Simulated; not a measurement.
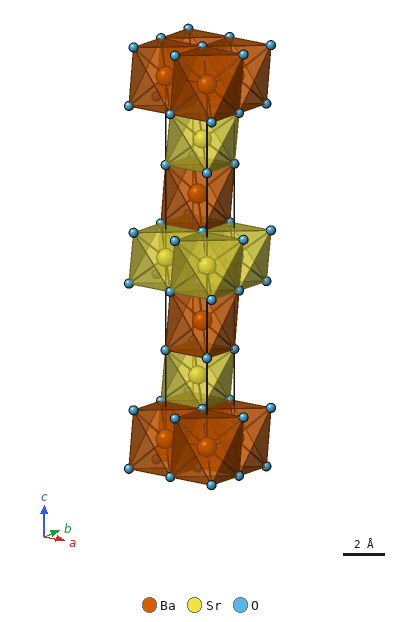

Fig. 1: The structure (polyhedral view of the cell 3 times as large as that of the calculation, set on its symmetry axes, seen slightly off an axis; polyhedra are completed across the faces of the cell).

Run report: BaSrO2, single-point calculation

System: BaSrO2 (R-3m, 4 atoms in the cell).
Method: DFT, LDA, plane waves, PAW.

The structure derives from a Materials Project entry.

**The input**
```yaml
crystal:
  lattice:
    - [1.72155, 0.9939373559, 6.0907279632]
    - [-1.72155, 0.9939373559, 6.0907279632]
    - [0.0, -1.9878747118, 6.0907279632]
  atoms:
    - { symbol: Ba, position: [0.0, 0.0, 0.0] }
    - { symbol: Sr, position: [0.5, 0.5, 0.5] }
    - { symbol: O, position: [0.7552860908, 0.7552860908, 0.7552860908] }
    - { symbol: O, position: [0.2447139092, 0.2447139092, 0.2447139092] }
basis:
  ecutwfc: 520.0
kpoints:
  mp_grid: { grid: [9, 9, 9], kspacing: 0.3 }
hamiltonian:
  xc: lda
  pseudopotentials: { kind: paw }
scf:
  occupations: { method: gaussian, width: 0.05 }
  max_iter: 80
output:
  forces: true
  eigenvalues: true
  stress: true
```

Command:
```bash
dft run input.yaml --threads 1 --pin off --max-ram 2048MiB --backend cpu --events-out ev --progress --plain --runs-dir out
```

**The program's output**
```
Error: invalid value for `kpoints.mp_grid.kspacing`: mutually exclusive with `grid` — set one or the other
```

**What the run reported**

- outcome: refused by the program
- space group (tolerance 0.01 Å): R-3m (166)
- hardware: 1 thread of Arm Neoverse N1, 98 GiB of memory available, shared host

**Diagnosis**

This input holds a deliberate fault: a mesh with a zero or a mesh and a spacing (`kpoints.mp_grid.kspacing`). The program refused the input: “invalid value for `kpoints.mp_grid.kspacing`: mutually exclusive with `grid` — set one or the other”

The run behind this (4 atoms in its input) lasted 0.3 s of wall time on one thread of Arm Neoverse N1. The machine was shared with other jobs. The program was a development build.
